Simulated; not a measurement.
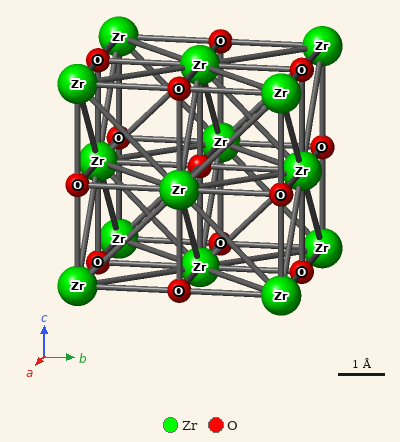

The starting structure (ball-and-stick view of the cell 4 times as large as that of the calculation, set on its symmetry axes, seen slightly off an axis). Near neighbours in the crystal (not all of them lie inside the picture): Zr has 6 O at 2.27 Å and 12 Zr at 3.21 Å; O has 6 Zr at 2.27 Å.

# Geometry relaxation of ZrO

ZrO (Fm-3m, 2 atoms in the cell), computed with DFT PBEsol, scalar-relativistic, plane waves, PAW, no spin polarisation.

The structure was made by swapping elements on the sites of another compound; it need not be a known phase. It belongs to a series of runs on one base structure; here: S -> O on all its sites, cell and atoms relaxed.

### The program's output
```
Engine: dft, aarch64-unknown-linux-gnu
Pseudopotentials: kind: paw
Pseudopotential: Zr, paw, valence charge 12, recommended cutoff 420 eV (normal), Zr.paw
Pseudopotential: O, paw, valence charge 6, recommended cutoff 420 eV (normal), O.paw
Functional definition: PBEsol
  exchange = pbesol_x
  correlation = pbesol_c
Crystal: 2 atoms, lattice volume = 23.435 Å³
Basis set: ecut = 420 eV, 459 PW (Γ), exchange–correlation on 48×48×48 points (8 copies of the dense FFT grid, shifted against one another)
Bands: 13, of which v1, the nominal top of the filled ones, is band 9 counted from 1 (8 counted from 0)
Symmetry: 48 space group operations
Space group: Fm-3m (ITA 225), of the structure as read, at distance tolerance 2.9e-5 Å
k-points: 145 of 4096
Non-local potential: Zr, projectors of the file, l = 0: 3, l = 1: 2, l = 2: 2, l = 3: 2
Non-local potential: O, projectors of the file, l = 0: 2, l = 1: 2, l = 2: 1
PAW form: soft (Blöchl's): semilocal exchange-correlation on the pseudo side does not see the compensation charge
PAW frozen core: Zr, regenerated for the run's functional, and the local potential with it (the file was generated under x = pbe(κ = 0.804, μ = 0.2195149727645171), c = pbe(β = 0.06672455060314922))
PAW frozen core: O, regenerated for the run's functional, and the local potential with it (the file was generated under x = pbe(κ = 0.804, μ = 0.2195149727645171), c = pbe(β = 0.06672455060314922))
PAW one-centre angular grid: Zr, 590 points (default); XC on 64 Gauss nodes
PAW one-centre angular grid: O, 110 points (default); XC on 64 Gauss nodes
Initial density: superposition of atomic densities (neutral atoms: chi_scale 0, normalization atom), corrected by the library's trained network
Initial wavefunctions: pseudopotential atomic-orbital guess
Functional: x = pbesol(κ = 0.804, μ = 0.12345679012345678), c = pbesol(β = 0.046)
SCF iter   1: F=—  HF=-4691.822683 eV  |F-HF|=—  |Δ(HF+E_count)|=         —  Δρ=1.93e-2  dr2=8.01e-2  ethr=1.77e-3  ⟨swp⟩=5.0  Hψ=9093  notcnv=0
preconditioner: auto → none  [metal: Δε(μ)=0.020 eV  Ē_g=18.828 eV  σ=0.100 eV  W_gap=0.11  n_scr=8 (ndim 8)  ℏωp=30.7 eV  f_vac=0.000  D(μ)=0.69/eV (n_scr^D=0)  sad-step TF]
SCF iter   2: F=—  HF=-4691.809024 eV  |F-HF|=—  |Δ(HF+E_count)|=   1.37e-2  Δρ=9.80e-3  dr2=2.46e-2  ethr=4.45e-4  ⟨swp⟩=1.1  Hψ=3058  notcnv=0  defer=2
SCF iter   3: F=—  HF=-4691.803150 eV  |F-HF|=—  |Δ(HF+E_count)|=   5.87e-3  Δρ=9.86e-4  dr2=1.55e-4  ethr=1.37e-4  ⟨swp⟩=2.0  Hψ=2513  notcnv=0  defer=2
SCF iter   4: F=—  HF=-4691.803102 eV  |F-HF|=—  |Δ(HF+E_count)|=   4.80e-5  Δρ=1.83e-4  dr2=7.29e-6  ethr=8.60e-7  ⟨swp⟩=2.0  Hψ=3143  notcnv=0  defer=2
SCF iter   5: F=—  HF=-4691.803098 eV  |F-HF|=—  |Δ(HF+E_count)|=   4.14e-6  Δρ=2.51e-5  dr2=3.75e-8  ethr=4.05e-8  ⟨swp⟩=2.0  Hψ=3141  notcnv=0  defer=2
SCF iter   6: F=-4691.803098 eV  HF=-4691.803098 eV  |F-HF|=2.66e-10  |Δ(HF+E_count)|=   7.15e-9  Δρ=2.39e-6  dr2=5.29e-10  ethr=2.08e-10  ⟨swp⟩=2.2  Hψ=6280  notcnv=0
SCF 1 converged in 6 iterations: F = -4691.803098 eV  dr2 = 5.29e-10
  greatest PAW one-centre occupation: 0.996 electrons in one spin orbital (limit 2), on the Zr atom at site 0 (counted from 0), in its partial waves of l = 0
relax step   1: F+E_penalty+E_count = -4691.80309769 eV  Δ(F+E_penalty+E_count) = +0.000e0 eV  max|allowed force component| = 1.578e-29 eV/Å  Δτ_max = 0.0000 Å  P = -0.811 GPa  Ω = 23.435 Å³  (6 SCF iters, dr2 threshold 1.00e-7 eV, accepted)
Crystal: 2 atoms, lattice volume = 23.325 Å³
Initial density: handed on by an earlier stage of this run
Initial wavefunctions: those handed on with the density
iter 1 solved again at ethr=5.43e-8 eV; its pass at ethr=3.10e-3 eV (dr2=9.77e-6 eV) is discarded
SCF iter   1: F=—  HF=-4691.803664 eV  |F-HF|=—  |Δ(HF+E_count)|=         —  Δρ=2.63e-4  dr2=7.49e-6  ethr=5.43e-8  ⟨swp⟩=2.0  Hψ=11533  notcnv=0
preconditioner: auto → none  [metal: Δε(μ)=0.016 eV  Ē_g=18.935 eV  σ=0.100 eV  W_gap=0.09  n_scr=8 (ndim 8)  ℏωp=30.8 eV  f_vac=0.000  D(μ)=0.75/eV (n_scr^D=8)]
SCF iter   2: F=—  HF=-4691.803660 eV  |F-HF|=—  |Δ(HF+E_count)|=   3.64e-6  Δρ=8.64e-5  dr2=6.46e-7  ethr=4.16e-8  ⟨swp⟩=2.4  Hψ=2772  notcnv=0
iter 3 did not close the SCF: its close was put off for the readings that it lacked (scf_convergence_deferred on its scf_iter line)
SCF iter   3: F=-4691.803660 eV  HF=-4691.803660 eV  |F-HF|=1.58e-8  |Δ(HF+E_count)|=   8.04e-8  Δρ=1.83e-5  dr2=2.82e-8  ethr=3.59e-9  ⟨swp⟩=2.0  Hψ=2654  notcnv=0
iter 4 did not close the SCF: its close was put off for the readings that it lacked (scf_convergence_deferred on its scf_iter line)
SCF iter   4: F=-4691.803660 eV  HF=-4691.803660 eV  |F-HF|=6.00e-11  |Δ(HF+E_count)|=   1.85e-8  Δρ=1.61e-6  dr2=2.15e-10  ethr=1.57e-10  ⟨swp⟩=2.7  Hψ=3309  notcnv=0
iter 5 did not close the SCF: its close was put off for the readings that it lacked (scf_convergence_deferred on its scf_iter line)
SCF iter   5: F=-4691.803660 eV  HF=-4691.803660 eV  |F-HF|=6.37e-12  |Δ(HF+E_count)|=  1.12e-10  Δρ=2.24e-7  dr2=6.68e-12  ethr=1.19e-12  ⟨swp⟩=2.2  Hψ=2324  notcnv=0
SCF iter   6: F=-4691.803660 eV  HF=-4691.803660 eV  |F-HF|=9.09e-13  |Δ(HF+E_count)|=  3.64e-12  Δρ=1.49e-8  dr2=1.79e-14  ethr=1.00e-12  ⟨swp⟩=1.0  Hψ=4350  notcnv=0
SCF 2 converged in 6 iterations: F = -4691.803660 eV  dr2 = 1.79e-14
relax step   2: F+E_penalty+E_count = -4691.80366045 eV  Δ(F+E_penalty+E_count) = -5.628e-4 eV  max|allowed force component| = 8.086e-30 eV/Å  Δτ_max = 0.0000 Å  P = +0.229 GPa  Ω = 23.325 Å³  energy of the carried Pulay correction = +3.618e-4 eV  (6 SCF iters, dr2 threshold 2.00e-7 eV, accepted)
Crystal: 2 atoms, lattice volume = 23.349 Å³
iter 1 solved again at ethr=2.70e-9 eV; its pass at ethr=3.10e-3 eV (dr2=4.86e-7 eV) is discarded
SCF iter   1: F=—  HF=-4691.803600 eV  |F-HF|=—  |Δ(HF+E_count)|=         —  Δρ=5.81e-5  dr2=3.65e-7  ethr=2.70e-9  ⟨swp⟩=2.0  Hψ=11517  notcnv=0
preconditioner: auto → none  [metal: Δε(μ)=0.047 eV  Ē_g=18.924 eV  σ=0.100 eV  W_gap=0.25  n_scr=8 (ndim 8)  ℏωp=30.7 eV  f_vac=0.000  D(μ)=0.75/eV (n_scr^D=8)]
iter 2 did not close the SCF: its close was put off for the readings that it lacked (scf_convergence_deferred on its scf_iter line)
SCF iter   2: F=-4691.803598 eV  HF=-4691.803598 eV  |F-HF|=2.02e-9  |Δ(HF+E_count)|=   1.98e-6  Δρ=1.86e-5  dr2=2.96e-8  ethr=2.03e-9  ⟨swp⟩=2.1  Hψ=2597  notcnv=0
iter 3 did not close the SCF: its close was put off for the readings that it lacked (scf_convergence_deferred on its scf_iter line)
SCF iter   3: F=-4691.803598 eV  HF=-4691.803598 eV  |F-HF|=7.88e-10  |Δ(HF+E_count)|=   4.14e-9  Δρ=3.98e-6  dr2=1.32e-9  ethr=1.64e-10  ⟨swp⟩=2.3  Hψ=2642  notcnv=0
iter 4 did not close the SCF: its close was put off for the readings that it lacked (scf_convergence_deferred on its scf_iter line)
SCF iter   4: F=-4691.803598 eV  HF=-4691.803598 eV  |F-HF|=2.73e-12  |Δ(HF+E_count)|=  9.25e-10  Δρ=3.45e-7  dr2=1.11e-11  ethr=7.36e-12  ⟨swp⟩=2.6  Hψ=3305  notcnv=0
iter 5 did not close the SCF: its close was put off for the readings that it lacked (scf_convergence_deferred on its scf_iter line)
SCF iter   5: F=-4691.803598 eV  HF=-4691.803598 eV  |F-HF|=1.82e-12  |Δ(HF+E_count)|=  4.55e-12  Δρ=6.69e-8  dr2=4.24e-13  ethr=1.00e-12  ⟨swp⟩=1.0  Hψ=1885  notcnv=0
SCF iter   6: F=-4691.803598 eV  HF=-4691.803598 eV  |F-HF|=9.09e-13  |Δ(HF+E_count)|=    0.00e0  Δρ=3.72e-9  dr2=1.49e-15  ethr=1.00e-12  ⟨swp⟩=1.0  Hψ=4350  notcnv=0
SCF 3 converged in 6 iterations: F = -4691.803598 eV  dr2 = 1.49e-15
relax step   3: F+E_penalty+E_count = -4691.80359788 eV  Δ(F+E_penalty+E_count) = +6.257e-5 eV  max|allowed force component| = 3.813e-29 eV/Å  Δτ_max = 0.0000 Å  P = -0.002 GPa  Ω = 23.349 Å³  energy of the carried Pulay correction = +2.822e-4 eV  (6 SCF iters, dr2 threshold 1.31e-7 eV, accepted)
Initial wavefunctions: pseudopotential atomic-orbital guess (no wavefunctions were taken with the density)
iter 1 solved again at ethr=4.38e-8 eV; its pass at ethr=3.10e-3 eV (dr2=7.89e-6 eV) is discarded
SCF iter   1: F=—  HF=-4691.803339 eV  |F-HF|=—  |Δ(HF+E_count)|=         —  Δρ=2.63e-5  dr2=2.44e-8  ethr=4.38e-8  ⟨swp⟩=3.0  Hψ=14586  notcnv=0
SCF iter   2: F=—  HF=-4691.803338 eV  |F-HF|=—  |Δ(HF+E_count)|=   1.37e-6  Δρ=1.18e-5  dr2=3.91e-9  ethr=1.36e-10  ⟨swp⟩=2.1  Hψ=2957  notcnv=0
SCF iter   3: F=—  HF=-4691.803338 eV  |F-HF|=—  |Δ(HF+E_count)|=   4.66e-9  Δρ=2.00e-6  dr2=1.06e-10  ethr=2.17e-11  ⟨swp⟩=2.3  Hψ=2423  notcnv=0
iter 4 did not close the SCF: its close was put off for the readings that it lacked (scf_convergence_deferred on its scf_iter line)
SCF iter   4: F=-4691.803338 eV  HF=-4691.803338 eV  |F-HF|=1.82e-12  |Δ(HF+E_count)|=  1.85e-10  Δρ=1.18e-7  dr2=1.21e-12  ethr=1.00e-12  ⟨swp⟩=2.2  Hψ=2400  notcnv=0
iter 5 did not close the SCF: its close was put off for the readings that it lacked (scf_convergence_deferred on its scf_iter line)
SCF iter   5: F=-4691.803338 eV  HF=-4691.803338 eV  |F-HF|=9.09e-13  |Δ(HF+E_count)|=  9.09e-13  Δρ=1.39e-8  dr2=3.61e-14  ethr=1.00e-12  ⟨swp⟩=1.0  Hψ=1885  notcnv=0
iter 6 did not close the SCF: its close was put off for the readings that it lacked (scf_convergence_deferred on its scf_iter line)
SCF iter   6: F=-4691.803338 eV  HF=-4691.803338 eV  |F-HF|=9.09e-13  |Δ(HF+E_count)|=  2.73e-12  Δρ=1.80e-9  dr2=2.38e-16  ethr=1.00e-12  ⟨swp⟩=1.0  Hψ=1885  notcnv=0
iter 7 did not close the SCF: its close was put off for the readings that it lacked (scf_convergence_deferred on its scf_iter line)
SCF iter   7: F=-4691.803338 eV  HF=-4691.803338 eV  |F-HF|=9.09e-13  |Δ(HF+E_count)|=  9.09e-13  Δρ=4.36e-10  dr2=2.91e-17  ethr=1.00e-12  ⟨swp⟩=1.0  Hψ=1885  notcnv=0
SCF iter   8: F=-4691.803338 eV  HF=-4691.803338 eV  |F-HF|=0.00e0  |Δ(HF+E_count)|=  9.09e-13  Δρ=1.14e-10  dr2=2.49e-18  ethr=1.00e-12  ⟨swp⟩=1.1  Hψ=4369  notcnv=0
SCF 4 converged in 8 iterations: F = -4691.803338 eV  dr2 = 2.49e-18
relax step   4: F+E_penalty+E_count = -4691.80333758 eV  Δ(F+E_penalty+E_count) = +2.603e-4 eV  max|allowed force component| = 5.128e-29 eV/Å  Δτ_max = 0.0000 Å  P = -0.023 GPa  Ω = 23.349 Å³  stress off target by 2.32e-2 GPa  SCF on the basis re-selected at this cell (its energy is not comparable with the rows above)  (8 SCF iters)
```

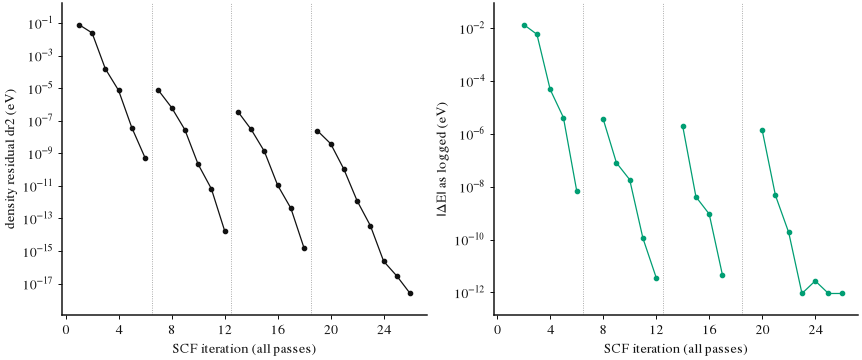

Convergence of the self-consistent field: density residual dr2 and size of the energy change against the SCF iteration. The dotted lines part the SCF passes of the relaxation: geometry steps, rejected trials and re-solves on a re-selected basis. The passes take 6, 6, 6 and 8 iterations.

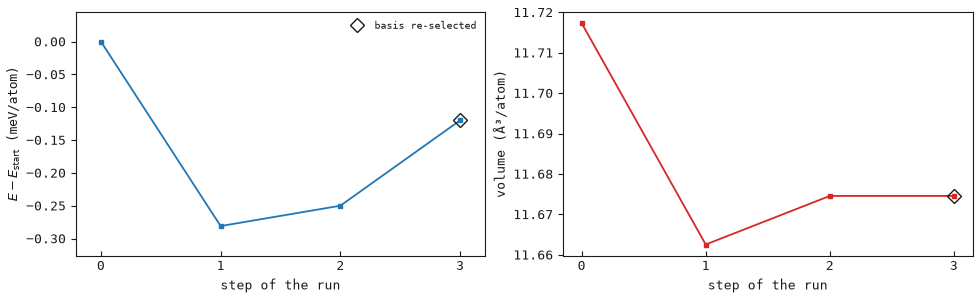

Progress of the relaxation, step by step (the first geometry is step 0 here and step 1 in the log). The atoms keep their places relative to the cell (all moves are under 0.005 Å). The volume changes by −0.4 %, with a = b = c 4.543 → 4.537 Å (−0.1 %). The space group stays Fm-3m (No. 225). The energy falls by 0.3 meV per atom in 2 geometry steps. All forces vanish by symmetry, so only the cell relaxes. Pressure: −0.81 GPa at the start and −0.02 GPa at the end. A last SCF at the same geometry on a re-selected plane-wave basis shifts the energy by +0.1 meV per atom.

```
basis re-selected at this cell: Δ(F+E_penalty+E_count) = +2.603e-4 eV, ΔP = -0.021 GPa vs the last step (what re-selecting the basis moved, of the pressure what is left beyond the Pulay correction that the steps carried, after the strain that the cell walked since its last selection, with what the two solves' SCF thresholds leave and, on support functions, any second-order correction that the steps lacked; it is no measure of the basis error at this ecutwfc). This SCF's stress stands 2.32e-2 GPa from its target on what of the cell is left free (relax.cell.stress_tol is 1.00e-1 GPa) and its largest allowed force component is 5.13e-29 eV/Å (relax.f_tol is 1.00e-2 eV/Å): within both
SCF converged after 8 iterations
Free energy (F): -4691.803338 eV
Harris-Foulkes:  -4691.803338 eV  (|F-HF|=0.00e0)
Internal energy: -4691.799577 eV  (E = F + TS)
E sigma→0 (E₀):  -4691.801457 eV
Entropy (-TS):   -0.003761 eV (-1.880 meV/atom)
Fermi energy:    18.910252 eV
--- Per-component energies (eV) ---
  E_band       = -19.449821
  E_kinetic    = 514.402743
  E_local      = -719.051538  (includes V_loc(G=0)·N_el)
  E_nonlocal   = 129.545890
  E_hartree    = 230.005585
  E_xc         = -235.807601
  E_vxc        = -287.287592  (∫ρ·V_xc dr)
  E_paw        = -3052.466802  (= ΣΔE_a)
  E_vpaw       = -117.072968  (= ΣTr[D̂ρ^β])
  E_aug_tail   = 0.002474  (compensation charges beyond the density's cutoff)
  E_ewald      = -1558.631336
  E_core_change = 0.201008  (= ΣΔE_core)
  E_smearing   = -0.003761  (= −TS)
  E_closure    = 0.000000  (closes the sum)
  Σ components = -4691.803338   (vs F -4691.803338, Δ=0.00e0)
--- Forces (eV/Å), atoms counted from 1 ---
  atom   1  Zr    -0.00000000     0.00000000    -0.00000000
  atom   2  O      0.00000000    -0.00000000     0.00000000
  max |Σ_I F_I| component: 9.10e-29 eV/Å
--- Stress (GPa, compression-positive) ---
       -0.023182       0.000000      -0.000000
       -0.000000      -0.023182       0.000000
       -0.000000       0.000000      -0.023182
  P = ⅓ Tr σ = -0.0232 GPa (-0.232 kbar)
--- Band table (eV; the first three rows and the last of 145) ---
  k-point 0: bands = ["-31.1069", "-8.7295", "-8.7295", "-8.7295", "-2.9938", "12.7840", "12.7840", "12.7840", "17.8091", "17.8091", "17.8091", "18.3853", "19.9365"]
  k-point 1: bands = ["-31.1005", "-8.8043", "-8.7333", "-8.7333", "-2.9159", "12.5796", "12.6688", "12.6688", "17.8157", "17.9077", "17.9077", "18.6158", "20.1214"]
  k-point 2: bands = ["-31.0822", "-9.0076", "-8.7443", "-8.7443", "-2.7032", "12.0595", "12.3659", "12.3659", "17.8533", "18.1932", "18.1932", "19.2264", "20.6320"]
  k-point 144: bands = ["-30.8814", "-9.4706", "-9.4706", "-9.3267", "-2.2689", "10.8447", "11.7449", "11.7449", "18.3606", "18.3606", "21.6159", "23.0234", "23.9001"]
--- Relaxed structure (3 steps of the walk, 3 accepted, 1 SCFs on fresh bases) ---
  F+E_penalty+E_count = -4691.80333758 eV   max|allowed force component| = 5.128e-29 eV/Å   (the final SCF, on the basis selected at the relaxed cell)
  cell:  # Å, volume = 23.3491 Å³
    - [1.1719355675659858e-33, 2.2685422894244396, 2.2685422894244396]
    - [2.2685422894244396, 7.6430580493433856e-34, 2.2685422894244396]
    - [2.2685422894244396, 2.2685422894244396, -3.057223219737354e-34]
  atoms:
    - { symbol: Zr, position: [-1.1592912081697058e-36, 1.9873563568667146e-36, 1.2144955514133655e-36] }
    - { symbol: O, position: [0.49999999999999994, 0.49999999999999994, 0.49999999999999994] }
```

### Trajectory as extended XYZ (Å, eV, eV/Å), 4 frames, from step=1 to step=4
```
2
Lattice="0.0000 2.2713 2.2713 2.2713 0.0000 2.2713 2.2713 2.2713 0.0000" Properties=species:S:1:pos:R:3:forces:R:3 step=1 energy=-4691.80310 pressure_GPa=-0.81
Zr    0.0000    0.0000    0.0000    0.0000   0.0000   0.0000
O     2.2713    2.2713    2.2713    0.0000   0.0000   0.0000
2
Lattice="0.0000 2.2678 2.2678 2.2678 0.0000 2.2678 2.2678 2.2678 0.0000" Properties=species:S:1:pos:R:3:forces:R:3 step=2 energy=-4691.80366 pressure_GPa=0.23
Zr    0.0000    0.0000    0.0000    0.0000   0.0000   0.0000
O     2.2678    2.2678    2.2678    0.0000   0.0000   0.0000
2
Lattice="0.0000 2.2685 2.2685 2.2685 0.0000 2.2685 2.2685 2.2685 0.0000" Properties=species:S:1:pos:R:3:forces:R:3 step=3 energy=-4691.80360 pressure_GPa=-0.00
Zr    0.0000    0.0000    0.0000    0.0000   0.0000   0.0000
O     2.2685    2.2685    2.2685    0.0000   0.0000   0.0000
2
Lattice="0.0000 2.2685 2.2685 2.2685 0.0000 2.2685 2.2685 2.2685 0.0000" Properties=species:S:1:pos:R:3:forces:R:3 step=4 energy=-4691.80334 pressure_GPa=-0.02
Zr    0.0000    0.0000    0.0000    0.0000   0.0000   0.0000
O     2.2685    2.2685    2.2685    0.0000   0.0000   0.0000
```

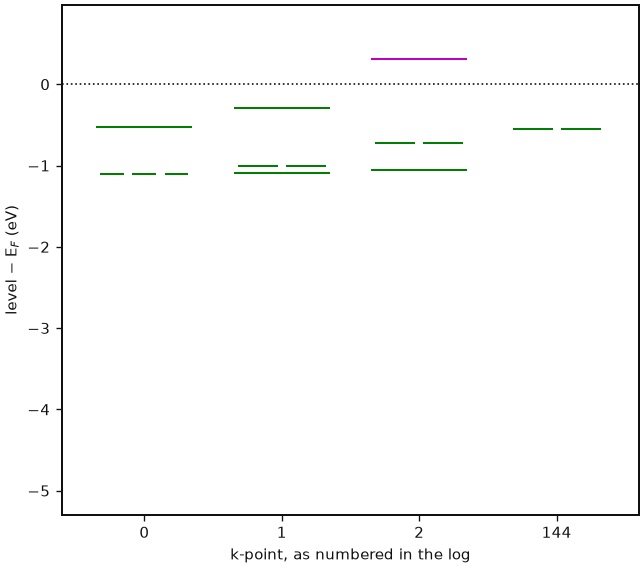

Kohn–Sham levels near the Fermi level (dotted) at the few k-points that the log prints; levels within 0.02 eV of each other stand side by side. The system is metallic on the full mesh.

This output came from the following input.

### Input file
```yaml
crystal:
  lattice:
    - [0.0, 2.2713079572, 2.2713079572]
    - [2.2713079572, 0.0, 2.2713079572]
    - [2.2713079572, 2.2713079572, 0.0]
  atoms:
    - { symbol: Zr, position: [0.0, 0.0, 0.0] }
    - { symbol: O, position: [0.5, 0.5, 0.5] }
basis:
  ecutwfc: 420
kpoints:
  mp_grid: { grid: [16, 16, 16] }
hamiltonian:
  xc: pbesol
scf:
  occupations: { method: gaussian, width: 0.1 }
output:
  forces: true
  stress: true
  eigenvalues: true
relax:
  adjacent_minimum: "off"
  f_tol: 0.01
  max_steps: 60
  cell: { stress_tol: 0.1 }
```

Launched with:
```bash
dft run input.yaml --threads 1 --pin off --max-ram 2560MiB --backend cpu --events-out ev --progress --plain --runs-dir out
```

### Summary

- outcome: converged
- space group (tolerance 0.01 Å): Fm-3m (225)
- electrons treated: 18
- free energy: −4691.8033 eV
- Fermi energy: 18.910 eV
- gap on the k-point mesh: none (metallic)
- pressure: −0.02 GPa
- final volume: 23.35 Å³
- largest force (length of the vector) at the end: under 0.001 eV/Å
- final cell: a = 3.208 Å, b = 3.208 Å, c = 3.208 Å, α = 60.00°, β = 60.00°, γ = 60.00°
- hardware: 1 thread of Arm Neoverse V1, 24 GiB of memory available, shared host
- wall time: 13 s
- peak memory: 0.34 GiB
